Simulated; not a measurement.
# Geometry relaxation, with input and output: Zr₇Si₈O₃₂ (part 1 of 4)

The run: geometry relaxation of Zr₇Si₈O₃₂ (defect cell, 47 atoms in the cell). Method and program: DFT PBE, scalar-relativistic, plane waves, PAW, spin-polarised.

The structure derives from a Materials Project entry. It belongs to a series of runs on one base structure; here: Zr vacancy (site a), charge +0, atoms relaxed at the host's cell.

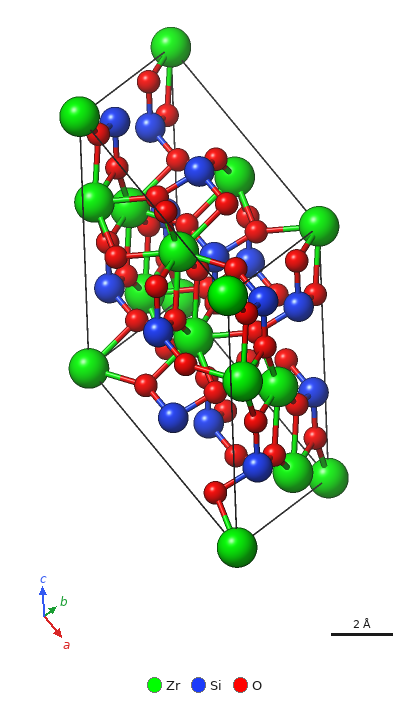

The structure as given in the input (ball-and-stick view of the cell of the calculation, seen slightly off an axis). An atom can appear more than once, as a periodic image.

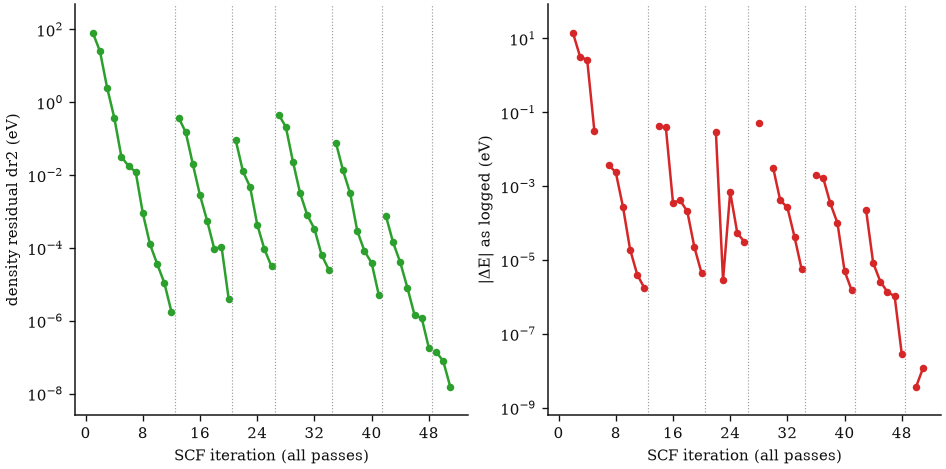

Convergence of the self-consistent field: density residual dr2 and size of the energy change against the SCF iteration. The dotted lines part the SCF passes of the relaxation: geometry steps, rejected trials and re-solves on a re-selected basis. The 7 passes take 3 to 12 iterations each, 51 in all.

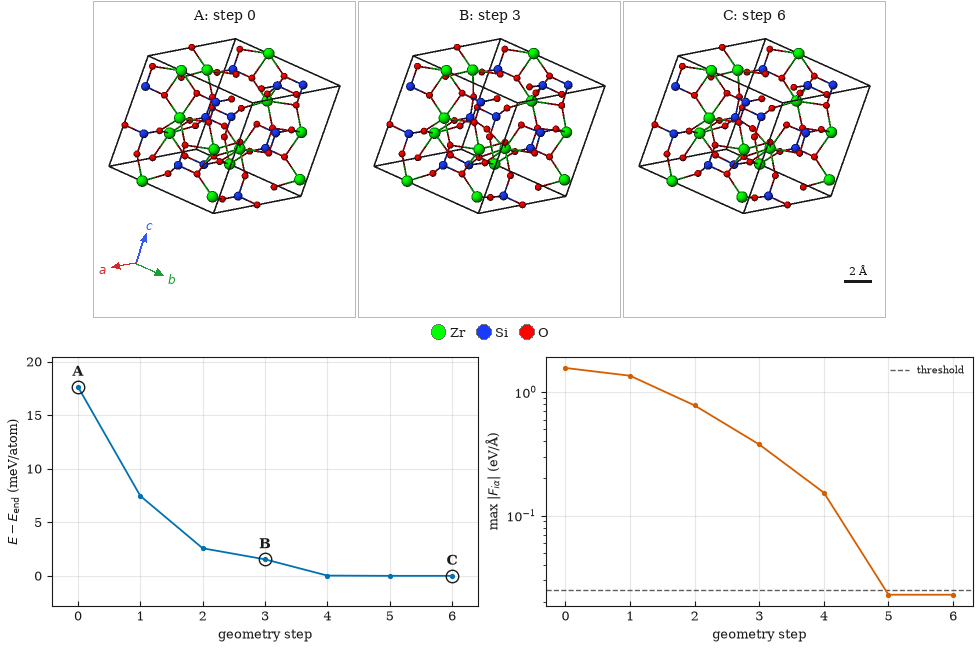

Frames of the relaxation (ball-and-stick view of the cell of the calculation (origin shifted), seen at an oblique angle) above the curves, on which the letters mark them (the first geometry is step 0 here and step 1 in the log).

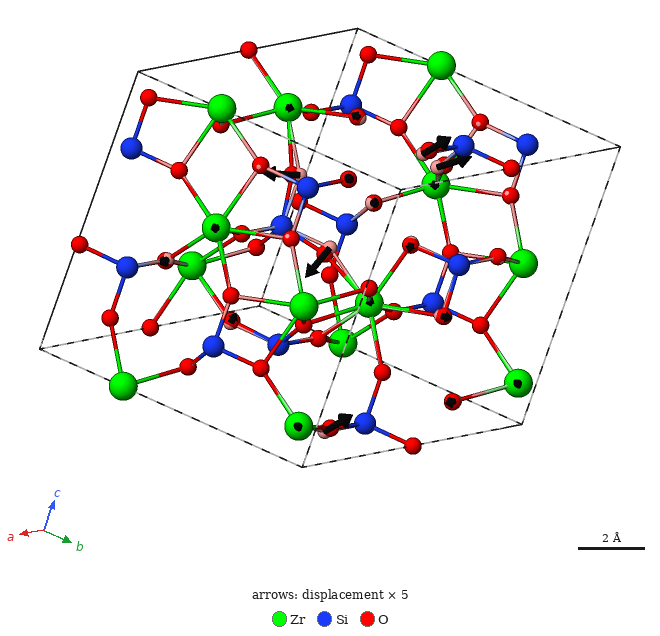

Start (faint) and end (solid) with the displacements as black arrows, magnified 5 times (ball-and-stick view of the cell of the calculation (origin shifted), seen at an oblique angle). Over 6 geometry steps the energy falls by 17.6 meV per atom. Largest force component: 1.6 eV/Å at the start, 0.023 eV/Å at the end. The largest moves, 0.24 Å, are those of O16, O29, O34 and O47. Largest moves by element: O 0.24 Å, Zr 0.05 Å, Si 0.02 Å. The lattice vectors keep their values. Among the contacts that change: Zr4–O25 2.283 → 2.175 Å, Zr4–O47 2.153 → 2.079 Å, Zr4–O21 2.283 → 2.340 Å, Zr4–O39 2.283 → 2.333 Å. Among the angles that change: O34–Si10–O47 97.0° → 112.3°, Zr6–O34–Si10 149.7° → 165.0°, O18–Si10–O34 116.1° → 111.5°. (Atoms are counted from 1 in the order of the input.)

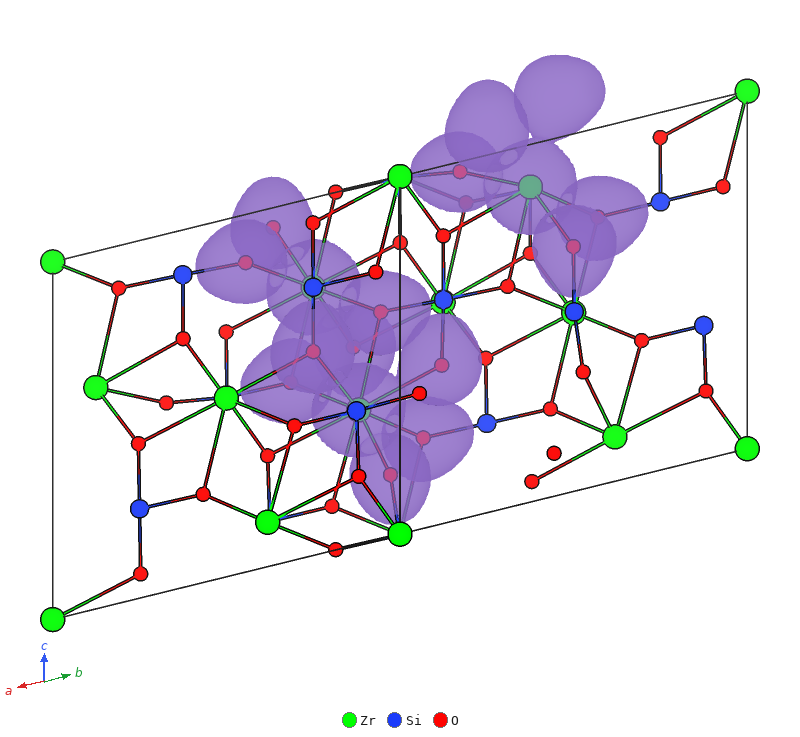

Isosurface of the valence pseudo-density at 0.5 e/Å³ (purple), seen along [110]. Sticks mark near contacts. The outline is the calculation cell. At this value the density breaks into separate islands; it holds about 80 % of the electrons treated as valence (semicore included). On the grid the lowest density along these lines, outside the cores, is 1.1 e/Å³ (Si–O, 1.61 Å), 0.66 e/Å³ (Zr–O, 2.08 Å), 0.94 e/Å³ (Si–O, 1.65 Å) and 0.6 e/Å³ (Zr–O, 2.12 Å). The fields are those of the smooth PAW valence density.

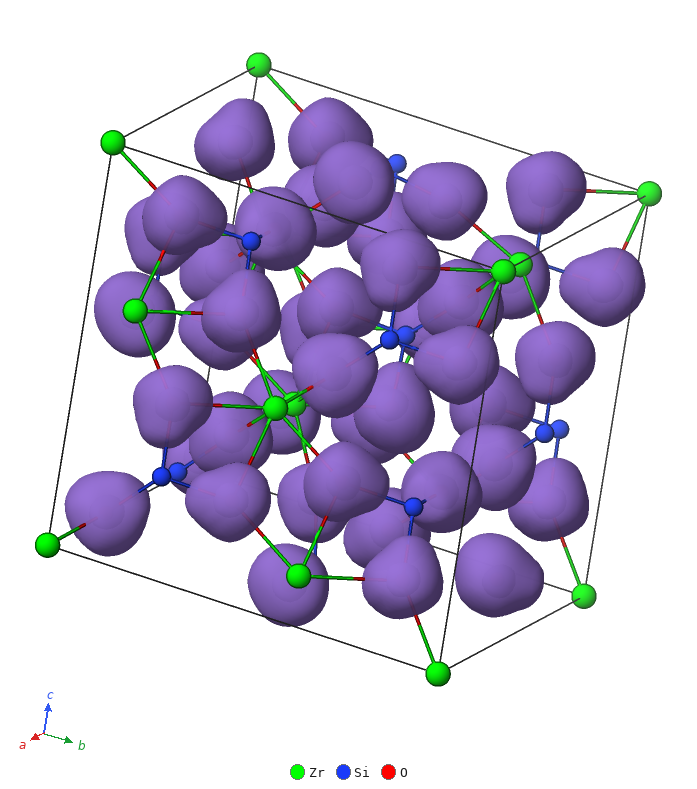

Isosurface of the electron localisation function at 0.7 (purple), seen slightly off an axis. Only the valence region is drawn (cores and ρ < 0.01 e/Å³ removed). Sticks mark near contacts. The outline is the calculation cell. Along the contacts the grid gives the following. Zr–O (2.08 Å): the ELF peaks at about 0.85 in the valence shell of O, 0.6 Å from its nucleus, and drops to about 0.20 between the two atoms.

The input and output of the run follow.

Input:
```yaml
crystal:
  lattice:
    - [0.0, 6.6775194981, -6.0234748228]
    - [-6.6775194981, 0.0, 6.0234748228]
    - [6.6775194981, 0.0, 6.0234748228]
  atoms:
    - { symbol: Zr, position: [0.0, 0.5, 0.5] }
    - { symbol: Zr, position: [0.5, 0.25, 0.75] }
    - { symbol: Zr, position: [0.0, 0.0, 0.0] }
    - { symbol: Zr, position: [0.5, 0.375, 0.375] }
    - { symbol: Zr, position: [0.0, 0.125, 0.625] }
    - { symbol: Zr, position: [0.5, 0.875, 0.875] }
    - { symbol: Zr, position: [0.0, 0.625, 0.125] }
    - { symbol: Si, position: [0.5, 1.0, 0.5] }
    - { symbol: Si, position: [0.0, 0.75, 0.75] }
    - { symbol: Si, position: [0.5, 0.5, 0.0] }
    - { symbol: Si, position: [0.0, 0.25, 0.25] }
    - { symbol: Si, position: [1.0, 0.875, 0.375] }
    - { symbol: Si, position: [0.5, 0.625, 0.625] }
    - { symbol: Si, position: [0.0, 0.375, 0.875] }
    - { symbol: Si, position: [0.5, 0.125, 0.125] }
    - { symbol: O, position: [0.3162401022, 0.8179525803, 0.3179525803], spin: 0.25 }
    - { symbol: O, position: [0.8162401022, 0.5679525803, 0.5679525803] }
    - { symbol: O, position: [0.3162401022, 0.3179525803, 0.8179525803] }
    - { symbol: O, position: [0.8162401022, 0.0679525803, 0.0679525803] }
    - { symbol: O, position: [0.0, 0.6929525803, 0.3767124781] }
    - { symbol: O, position: [0.5, 0.4429525803, 0.6267124781] }
    - { symbol: O, position: [0.0, 0.1929525803, 0.8767124781] }
    - { symbol: O, position: [0.5, 0.9429525803, 0.1267124781], spin: 0.25 }
    - { symbol: O, position: [1.0, 0.8767124781, 0.1929525803] }
    - { symbol: O, position: [0.5, 0.6267124781, 0.4429525803], spin: 0.25 }
    - { symbol: O, position: [0.0, 0.3767124781, 0.6929525803] }
    - { symbol: O, position: [0.5, 0.1267124781, 0.9429525803] }
    - { symbol: O, position: [0.1837598978, 0.2517124781, 0.2517124781] }
    - { symbol: O, position: [0.6837598978, 0.0017124781, 0.5017124781], spin: 0.25 }
    - { symbol: O, position: [0.1837598978, 0.7517124781, 0.7517124781] }
    - { symbol: O, position: [0.6837598978, 0.5017124781, 0.0017124781] }
    - { symbol: O, position: [0.5, 0.1820474197, 0.4982875219] }
    - { symbol: O, position: [1.0, 0.9320474197, 0.7482875219] }
    - { symbol: O, position: [0.5, 0.6820474197, 0.9982875219], spin: 0.25 }
    - { symbol: O, position: [1.0, 0.4320474197, 0.2482875219] }
    - { symbol: O, position: [0.1837598978, 0.0570474197, 0.5570474197] }
    - { symbol: O, position: [0.6837598978, 0.8070474197, 0.8070474197] }
    - { symbol: O, position: [0.1837598978, 0.5570474197, 0.0570474197], spin: 0.25 }
    - { symbol: O, position: [0.6837598978, 0.3070474197, 0.3070474197] }
    - { symbol: O, position: [0.8162401022, 0.8732875219, 0.3732875219], spin: 0.25 }
    - { symbol: O, position: [0.3162401022, 0.6232875219, 0.6232875219] }
    - { symbol: O, position: [0.8162401022, 0.3732875219, 0.8732875219] }
    - { symbol: O, position: [0.3162401022, 0.1232875219, 0.1232875219] }
    - { symbol: O, position: [0.0, 0.2482875219, 0.4320474197] }
    - { symbol: O, position: [0.5, 0.9982875219, 0.6820474197] }
    - { symbol: O, position: [1.0, 0.7482875219, 0.9320474197] }
    - { symbol: O, position: [0.5, 0.4982875219, 0.1820474197], spin: 0.25 }
  host:
    lattice:
      - [-3.3387597491, 3.3387597491, 3.0117374114]
      - [3.3387597491, -3.3387597491, 3.0117374114]
      - [3.3387597491, 3.3387597491, -3.0117374114]
    atoms:
      - { symbol: Zr, position: [0.0, 0.0, 0.0] }
      - { symbol: Zr, position: [0.75, 0.25, 0.5] }
      - { symbol: Si, position: [0.5, 0.5, 0.0] }
      - { symbol: Si, position: [0.25, 0.75, 0.5] }
      - { symbol: O, position: [0.1359051605, 0.3196650584, 0.8162401022] }
      - { symbol: O, position: [0.0696650584, 0.7534249562, 0.6837598978] }
      - { symbol: O, position: [0.0696650584, 0.3859051605, 0.3162401022] }
      - { symbol: O, position: [0.5034249562, 0.3196650584, 0.1837598978] }
      - { symbol: O, position: [0.6803349416, 0.4965750438, 0.8162401022] }
      - { symbol: O, position: [0.6140948395, 0.9303349416, 0.6837598978] }
      - { symbol: O, position: [0.2465750438, 0.9303349416, 0.3162401022] }
      - { symbol: O, position: [0.6803349416, 0.8640948395, 0.1837598978] }
basis:
  ecutwfc: 420
  xc_grid: 2
kpoints:
  mp_grid: { grid: [2, 2, 2], shift: [0.5, 0.5, 0.5] }
hamiltonian:
  xc: pbe
scf:
  occupations: { method: gaussian, width: 0.01 }
output:
  forces: true
  stress: false
  eigenvalues: true
  populations: true
  charged_corrections:
    defect_position: [0.5, 0.75, 0.25]
    epsilon: [[13.9347, 0.0, 0.0], [0.0, 13.9347, 0.0], [0.0, 0.0, 12.8306]]
  write_density: true
  write_potential: true
  elf: true
  volumetric_format: npy
magnetization:
  spin_polarized: true
relax:
  adjacent_minimum: "off"
  f_tol: 0.025
  max_steps: 45
```

Launched with:
```bash
dft run input.yaml --threads 4 --pin off --max-ram 10240MiB --backend cpu --events-out ev --progress --plain --runs-dir out
```

Output:
```
Engine: dft, aarch64-unknown-linux-gnu
Pseudopotentials: kind: paw
Pseudopotential: Zr, paw, valence charge 12, recommended cutoff 420 eV (normal), Zr.paw
Pseudopotential: Si, paw, valence charge 4, recommended cutoff 420 eV (normal), Si.paw
Pseudopotential: O, paw, valence charge 6, recommended cutoff 420 eV (normal), O.paw
Functional definition: PBE
  parameter kappa = 0.804
  parameter beta = 0.06672455060314922
  exchange = pbe_x(kappa = kappa, mu = beta*pi^2/3)
  correlation = pbe_c(beta = beta)
Crystal: 47 atoms, lattice volume = 537.165 Å³
Basis set: ecut = 420 eV, 10469 PW (Γ), exchange–correlation on 128×128×128 points (8 copies of the dense FFT grid, shifted against one another)
Bands: 202, of which v1, the nominal top of the filled ones, is band 154 counted from 1 (153 counted from 0)
Symmetry: 8 space group operations
Space group: I-42m (ITA 121), of the structure as read, at distance tolerance 8.1e-5 Å
Magnetic group: BNS 121.327 (UNI 987), of the structure as read, at distance tolerance 8.1e-5 Å
k-points: 3 of 8 (time reversal used)
Non-local potential: Zr, projectors of the file, l = 0: 3, l = 1: 2, l = 2: 2, l = 3: 2
Non-local potential: Si, projectors of the file, l = 0: 2, l = 1: 2, l = 2: 2
Non-local potential: O, projectors of the file, l = 0: 2, l = 1: 2, l = 2: 1
PAW form: soft (Blöchl's): semilocal exchange-correlation on the pseudo side does not see the compensation charge
PAW one-centre angular grid: Zr, 590 points (default); XC on 64 Gauss nodes
PAW one-centre angular grid: Si, 110 points (default); XC on 64 Gauss nodes
PAW one-centre angular grid: O, 110 points (default); XC on 64 Gauss nodes
Initial density: superposition of atomic densities (chi_scale 0.1, normalization cell, long waves kept (reshape's long-wave potential 0.36 eV rms))
Starting moments: Σ|m| = 2 μB on 8 of 47 sites
Initial wavefunctions: pseudopotential atomic-orbital guess
Functional: x = pbe(κ = 0.804, μ = 0.2195149727645171), c = pbe(β = 0.06672455060314922)
SCF iter   1: F=—  HF=-52591.320380 eV  |F-HF|=—  |Δ(HF+E_count)|=         —  Δρ=5.27e-2 (↑4.58e-2 ↓5.27e-2)  dr2=8.10e1  dr2_m=8.14e-1  M=4.000 μB ∫|m|=4.035 μB  β_m=0.30  ethr=3.10e-3  ⟨swp⟩=6.0  Hψ=4538  notcnv=0  defer=188
Mixer restart at iter 1: flushing history
preconditioner: auto → Resta (q_TF=auto, 2.487 Å⁻¹)  ε∞=5.1  [insulator: Δε(μ)=0.085 eV  Ē_g=12.562 eV  σ=0.010 eV  W_gap=1.00  n_scr=152 (ndim 8)  ℏωp=25.4 eV  f_vac=0.003  D(μ)=0.00/eV (n_scr^D=0)  ε∞_Penn≈5.1]
spin=Collinear: Resta preconditioning applied to the charge; magnetization (m = ρ↑ − ρ↓) channel mixes plain (no charge-response kernel on spin).
SCF iter   2: F=—  HF=-52577.110900 eV  |F-HF|=—  |Δ(HF+E_count)|=    1.42e1  Δρ=2.92e-2 (↑2.72e-2 ↓2.92e-2)  dr2=2.52e1  dr2_m=4.81e-1  M=4.000 μB ∫|m|=4.058 μB  β_m=0.45  ethr=3.10e-3  ⟨swp⟩=2.0  Hψ=1998  notcnv=0  defer=250
SCF iter   3: F=—  HF=-52580.333123 eV  |F-HF|=—  |Δ(HF+E_count)|=    3.22e0  Δρ=1.23e-2 (↑1.23e-2 ↓1.22e-2)  dr2=2.52e0  dr2_m=5.95e-2  M=4.000 μB ∫|m|=4.161 μB  β_m=0.61  ethr=3.10e-3  ⟨swp⟩=2.3  Hψ=1993  notcnv=0  defer=250
SCF iter   4: F=—  HF=-52582.919531 eV  |F-HF|=—  |Δ(HF+E_count)|=    2.59e0  Δρ=4.52e-3 (↑3.57e-3 ↓4.52e-3)  dr2=3.78e-1  dr2_m=1.10e-2  M=4.000 μB ∫|m|=4.284 μB  β_m=0.81  ethr=8.20e-4  ⟨swp⟩=2.3  Hψ=1949  notcnv=0  defer=250
SCF iter   5: F=—  HF=-52582.951279 eV  |F-HF|=—  |Δ(HF+E_count)|=   3.17e-2  Δρ=1.71e-3 (↑1.28e-3 ↓1.71e-3)  dr2=3.16e-2  dr2_m=1.03e-3  M=4.000 μB ∫|m|=4.346 μB  β_m=0.81  ethr=1.23e-4  ⟨swp⟩=3.0  Hψ=1997  notcnv=0  defer=247
SCF iter   6: F=—  HF=-52582.987510 eV  |F-HF|=—  |Δ(HF+E_count)|=         —  Δρ=1.29e-3 (↑7.17e-4 ↓1.29e-3)  dr2=1.78e-2  dr2_m=1.28e-3  M=4.000 μB ∫|m|=4.350 μB  β_m=0.81  ethr=1.03e-5  ⟨swp⟩=2.0  Hψ=2020  notcnv=0  defer=249
Mixer restart at iter 6: flushing history
SCF iter   7: F=—  HF=-52582.991236 eV  |F-HF|=—  |Δ(HF+E_count)|=   3.73e-3  Δρ=9.09e-4 (↑8.15e-4 ↓9.09e-4)  dr2=1.21e-2  dr2_m=8.43e-5  M=4.000 μB ∫|m|=4.347 μB  β_m=0.66  ethr=5.78e-6  ⟨swp⟩=2.0  Hψ=2001  notcnv=0  defer=249
SCF iter   8: F=—  HF=-52582.988877 eV  |F-HF|=—  |Δ(HF+E_count)|=   2.36e-3  Δρ=2.41e-4 (↑1.65e-4 ↓2.41e-4)  dr2=8.93e-4  dr2_m=6.59e-5  M=4.000 μB ∫|m|=4.346 μB  β_m=0.80  ethr=3.92e-6  ⟨swp⟩=2.0  Hψ=1957  notcnv=0  defer=249
SCF iter   9: F=—  HF=-52582.989154 eV  |F-HF|=—  |Δ(HF+E_count)|=   2.77e-4  Δρ=9.29e-5 (↑6.65e-5 ↓9.29e-5)  dr2=1.26e-4  dr2_m=5.41e-6  M=4.000 μB ∫|m|=4.344 μB  β_m=0.78  ethr=2.90e-7  ⟨swp⟩=2.0  Hψ=1766  notcnv=0  defer=249
SCF iter  10: F=—  HF=-52582.989173 eV  |F-HF|=—  |Δ(HF+E_count)|=   1.92e-5  Δρ=5.35e-5 (↑4.15e-5 ↓5.35e-5)  dr2=3.65e-5  dr2_m=2.24e-6  M=4.000 μB ∫|m|=4.344 μB  β_m=0.78  ethr=4.08e-8  ⟨swp⟩=2.0  Hψ=1950  notcnv=0  defer=249
SCF iter  11: F=—  HF=-52582.989177 eV  |F-HF|=—  |Δ(HF+E_count)|=   4.01e-6  Δρ=3.57e-5 (↑1.33e-5 ↓3.57e-5)  dr2=1.10e-5  dr2_m=1.28e-6  M=4.000 μB ∫|m|=4.344 μB  β_m=0.85  ethr=5.07e-9  ⟨swp⟩=17.0  Hψ=11446  notcnv=0
SCF iter  12: F=-52582.989178 eV  HF=-52582.989179 eV  |F-HF|=8.57e-7  |Δ(HF+E_count)|=   1.74e-6  Δρ=1.02e-5 (↑8.49e-6 ↓1.02e-5)  dr2=1.76e-6  dr2_m=3.21e-8  M=4.000 μB ∫|m|=4.344 μB  ethr=3.58e-9  ⟨swp⟩=10.0  Hψ=8294  notcnv=0
SCF 1 converged in 12 iterations: F = -52582.989178 eV  dr2 = 1.76e-6
  greatest PAW one-centre occupation: 0.995 electrons in one spin orbital (limit 2), on the Zr atom at site 1 (counted from 0), in its partial waves of l = 0
```

Run time: the PBE relaxation behind this (47 atoms in its input) took 5 min on 4 threads of Arm Neoverse V2, with a peak memory of 2.5 GiB. The machine was shared, and the program was a development build.
